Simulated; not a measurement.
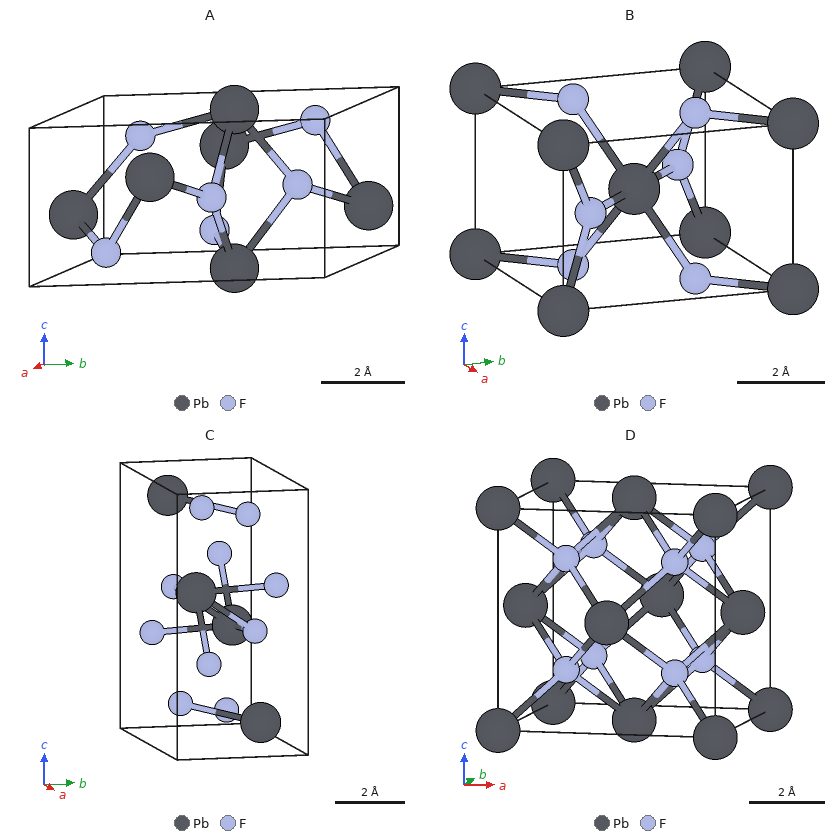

Four structures of PbF₂, each relaxed to rest (conventional cells in solid outline, small ones repeated, each panel with its own scale). Method: DFT PBE, scalar-relativistic, plane waves, PAW, without spin polarisation.

### Give the type and space group of each panel.

A: 9 atoms a cell on a primitive hexagonal lattice, P3_121; B: rutile, P4_2/mnm; C: 12 atoms a cell on a primitive orthorhombic lattice, Pnma; D: fluorite (CaF₂ type), Fm-3m.

### Which of these is lowest in energy, and how far above it do the others lie?

D, then C (+22 meV/atom), B (+48 meV/atom) and A (+111 meV/atom), energies at zero smearing.

### Collect the results in a table.

| panel | structure | E − E(lowest) (meV/atom) | volume (Å³/atom) | gap (eV) |
| --- | --- | --- | --- | --- |
| D | Fm-3m | 0 | 18.0 | 4.42 |
| C | Pnma | 22 | 17.0 | 4.43 |
| B | P4_2/mnm | 48 | 21.3 | 3.78 |
| A | P3_121 | 111 | 20.7 | 3.81 |

Some of these may be structure types tried for this composition rather than known phases, and the most stable form need not be among them. Gaps are taken on the k-mesh, the band path or extra points of each run.

Timing: 4 timed runs behind this (PBE cell relaxation; inputs of 6 to 12 atoms) needed 21 s to 7.7 min of wall time each, on one thread of various Arm Neoverse and Intel Xeon processors. The hosts were shared, so the times are rough. The program was a development build.
